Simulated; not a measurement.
## Electronic structure of Zn₂SeS in real space

The calculation's input:

```
crystal:
  lattice:
    - [-7.9005679078, 0.0, 5.5866697869]
    - [0.0, 7.9005679078, -5.5866697869]
    - [0.0, -7.9005679078, -5.5866697869]
  atoms:
    - { symbol: Zn, position: [0.25, 0.4934664232, 0.9934664232] }
    - { symbol: Zn, position: [0.25, 0.2434664232, 0.2434664232] }
    - { symbol: Zn, position: [0.25, 0.7434664232, 0.7434664232] }
    - { symbol: Zn, position: [0.25, 0.9934664232, 0.4934664232] }
    - { symbol: Zn, position: [0.75, 0.7434664232, 0.2434664232] }
    - { symbol: Zn, position: [0.75, 0.9934664232, 0.9934664232] }
    - { symbol: Zn, position: [0.75, 0.4934664232, 0.4934664232] }
    - { symbol: Zn, position: [0.75, 0.2434664232, 0.7434664232] }
    - { symbol: Zn, position: [0.0, 0.7565335768, 0.0065335768] }
    - { symbol: Zn, position: [0.0, 0.5065335768, 0.2565335768] }
    - { symbol: Zn, position: [0.0, 0.0065335768, 0.7565335768] }
    - { symbol: Zn, position: [0.0, 0.2565335768, 0.5065335768] }
    - { symbol: Zn, position: [0.5, 0.0065335768, 0.2565335768] }
    - { symbol: Zn, position: [0.5, 0.2565335768, 0.0065335768] }
    - { symbol: Zn, position: [0.5, 0.7565335768, 0.5065335768] }
    - { symbol: Zn, position: [0.5, 0.5065335768, 0.7565335768] }
    - { symbol: Se, position: [0.5, 0.75, 0.25] }
    - { symbol: Se, position: [0.5, 0.5, 0.5] }
    - { symbol: Se, position: [0.5, 0.0, 0.0] }
    - { symbol: Se, position: [0.5, 0.25, 0.75] }
    - { symbol: Se, position: [1.0, 0.0, 0.5] }
    - { symbol: Se, position: [1.0, 0.25, 0.25] }
    - { symbol: Se, position: [1.0, 0.75, 0.75] }
    - { symbol: Se, position: [1.0, 0.5, 0.0] }
    - { symbol: S, position: [0.25, 0.5, 0.75] }
    - { symbol: S, position: [0.25, 0.25, 0.0] }
    - { symbol: S, position: [0.25, 0.75, 0.5] }
    - { symbol: S, position: [0.25, 0.0, 0.25] }
    - { symbol: S, position: [0.75, 0.75, 0.0] }
    - { symbol: S, position: [0.75, 0.0, 0.75] }
    - { symbol: S, position: [0.75, 0.5, 0.25] }
    - { symbol: S, position: [0.75, 0.25, 0.5] }
basis:
  ecutwfc: 420
  xc_grid: 2
kpoints:
  mp_grid: { grid: [2, 2, 2], shift: [0.0, 0.0, 0.0] }
hamiltonian:
  xc: pbe
scf:
  occupations: { method: gaussian, width: 0.01 }
output:
  forces: true
  stress: true
  eigenvalues: true
  write_density: true
  write_potential: true
  elf: true
  volumetric_format: npy
```

Command:

```sh
dft run input.yaml --threads 4 --pin off --max-ram 8192MiB --backend cpu --events-out ev --progress --plain --runs-dir out
```

Space group P-4m2; a cell that goes back to a database of computed crystals (as listed there, or changed since), not necessarily the ambient phase.

These are results of DFT PBE, scalar-relativistic, plane waves, PAW, not measurements.

Core electrons are frozen (PAW), and the valence fields are smoothed inside the atomic spheres.

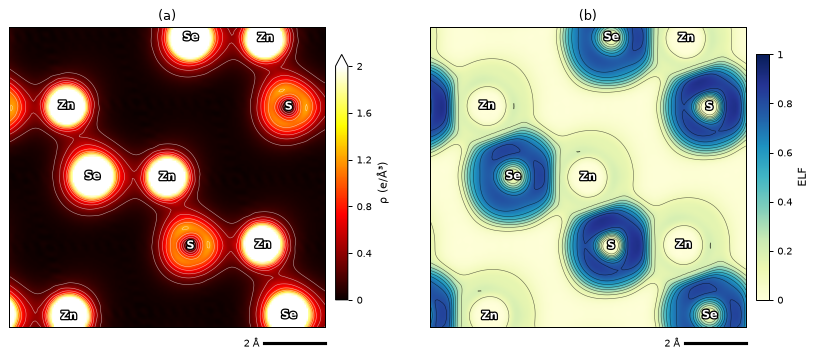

Figure 1. (a) valence charge density (pseudo); (b) ELF on the (010) plane of the calculation cell.

Question: Describe what can be read from this map.

Answer:
- The section cuts through Zn, Se and S sites.
- Zn–S (2.38 Å): the density is about 0.49 e/Å³ at the midpoint, with its minimum of 0.44 e/Å³ about 1.1 Å from Zn; the ELF peaks at about 0.90 in the valence shell of S, 0.9 Å from its nucleus, and is about 0.55 at the midpoint.
- Zn–Se (2.46 Å): ρ at the midpoint is about 0.47 e/Å³, with its minimum of 0.4 e/Å³ about 1.1 Å from Zn; the ELF is about 0.60 at the midpoint.
- The density dies away to nearly zero in the voids.

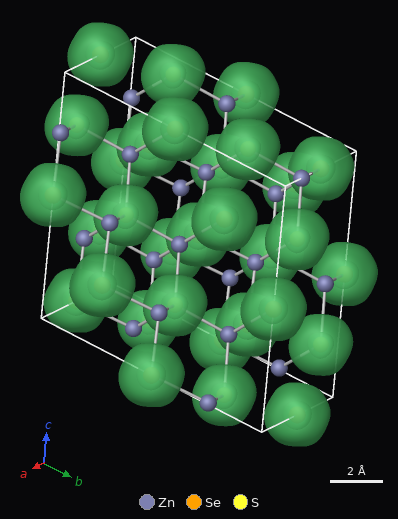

Figure 2. Isosurface of the ELF at 0.65 (green), seen slightly off an axis. Only the valence region is drawn (cores and ρ < 0.01 e/Å³ removed). Sticks mark near contacts.

Question: Identify the bonds, lone pairs and shells in this picture.

Answer: The ELF exceeds this value in eight regions wrapped around S (the valence shell of each) and eight regions wrapped around Se (the valence shell of each), counted in one cell of 32 atoms. Regions shared between cells count once.

Question: Metal or insulator at this level of theory?

Answer: It is gapped, with a Kohn–Sham gap of 1.5 eV at the computed k-points, an upper bound to the gap of this method.

Run time: the PBE single point behind this (32 atoms in its input) took 9.4 s of wall time on 4 threads of Intel Xeon 6975P-C (Granite Rapids), with a peak memory of 3 GiB. The host was shared with other jobs. The program was a development build.
